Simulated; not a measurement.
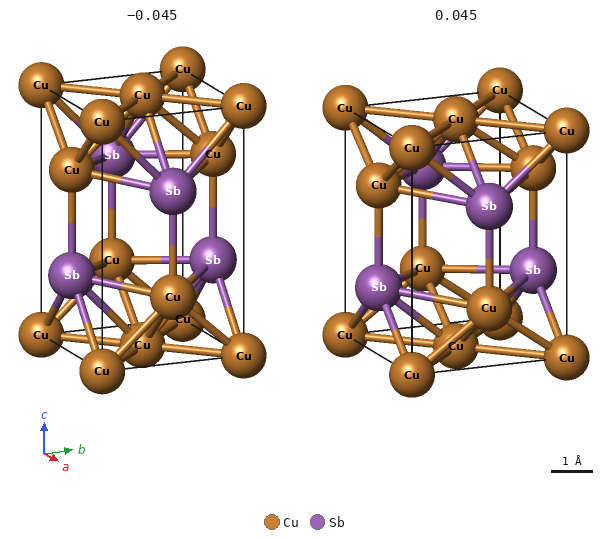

Crystalline Cu2Sb (set up in P4/nmm), under biaxial strain in the a–b plane (c and atoms relaxed), with energies (extrapolated to zero smearing) counted from the relaxed crystal, which is the row at zero. The picture shows the first and the last member. A ball-and-stick model of the cell of the calculation, seen slightly off an axis.

Computed with an electronic-structure code: DFT PBEsol, scalar-relativistic, plane waves, PAW. Set-up: plane-wave cutoff 420 eV; k-point mesh 10 × 10 × 6; occupations gaussian; smearing width 0.1 eV; no spin polarisation; force threshold 0.008 eV/Å.

```tsv
strain	energy (meV/atom)	a (Å)	c (Å)
−0.045	31.27	3.780	6.349
−0.03	13.55	3.839	6.229
−0.015	3.23	3.898	6.133
0.0	0.00	3.958	6.042
0.015	3.21	4.017	5.963
0.03	?	?	?
0.045	23.52	4.136	5.774
```

> Fill in the missing row.

A parabola through three neighbouring rows (0.0, 0.015, 0.045) gives, with Lagrange weights, (−0.3333)(0.00) + (1.0000)(3.21) + (0.3333)(23.52) = 11.05 meV/atom. The calculation gives 12.21 meV/atom (a = 4.076 Å, c = 5.874 Å). The estimate is 1.16 meV/atom too low. From the first member to the last: Cu–Sb 3.661 → 3.178 Å, Cu–Cu 2.673 → 2.924 Å, Cu–Sb 2.688 → 2.935 Å.

The whole series:

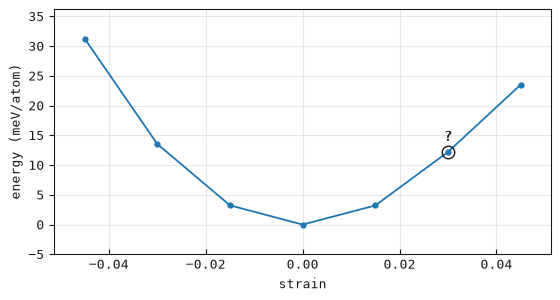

Whether another phase lies lower wasn't checked.

Wall-clock times with 6 atoms in the input, where recorded: PBEsol single point, 37 s; PBEsol cell relaxation (6 runs), 3.7 to 5 min each. They ran on one thread of Arm Neoverse V1. Launch command: `dft run input.yaml --threads 1 --pin off --max-ram 2560MiB --backend cpu --events-out ev --progress --plain --runs-dir out`. Each time covers all that its run computed. The hosts were shared, so the times are rough. The program was a development build.
